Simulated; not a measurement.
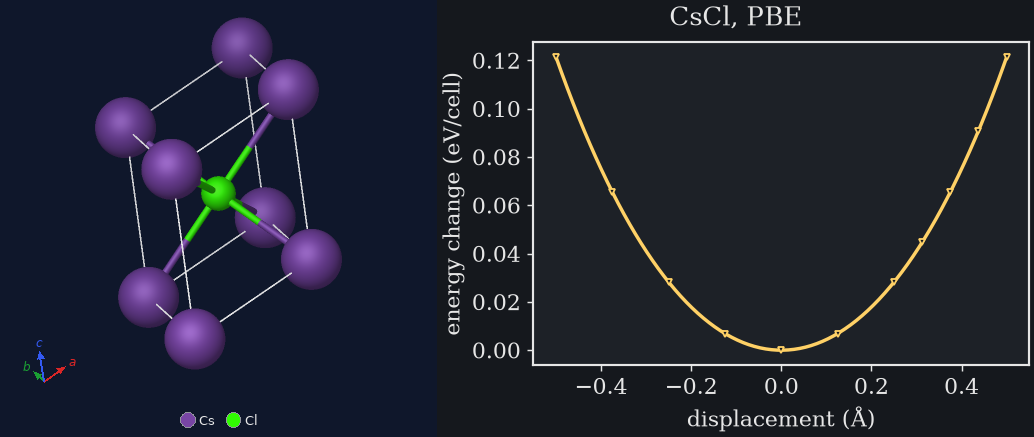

The plot gives the computed energy change against displacement for CsCl, space group Fm-3m (No. 225). The cell is drawn beside the plot.

Starting cell:
```yaml
crystal:
  lattice:
    - [0.00000, 3.51000, 3.51000]
    - [3.51000, 0.00000, 3.51000]
    - [3.51000, 3.51000, 0.00000]
  atoms:
    - { symbol: Cs, position: [0.00000, 0.00000, 0.00000] }
    - { symbol: Cl, position: [0.50000, 0.50000, 0.50000] }
```

How it was computed, with an electronic-structure code: all atoms of one element of a crystal moved along a line, all else fixed, by plane-wave density functional theory with PAW datasets, free energies less that of the undisturbed cell; scalar-relativistic. Level: PBE, no spin polarisation.

wave cutoff 420 eV; k mesh 6×6×6; occupations Gaussian; smearing width 0.05 eV; k shift (0, 0, 0) (mesh steps); start as given; moved element Cl; direction (0, −0.7071, −0.7071) (Cartesian unit vector).

The points at displacement −0.375, −0.125, 0.25 and 0.5 follow from computed ones by symmetry.

Q: Is the given structure stable along this path?

A: Yes: the energy rises on both sides of the starting structure, which is therefore a minimum along this path.

Q: What does the calculation give for the harmonic force constant k (E = k x²/2 near the start)?

A: 0.878 eV/Å².

Note: reference crystal is not relaxed.

Cost: 7 of the runs behind this (PBE single point; inputs of 2 atoms) took 3.2 to 12 s of wall time each (median 8.8 s), on one thread (processor not recorded). Launch command: `dft run input.yaml --threads 1 --pin off --max-ram 1228MiB --backend cpu --events-out ev --progress --plain --runs-dir out`. The program was a development build.
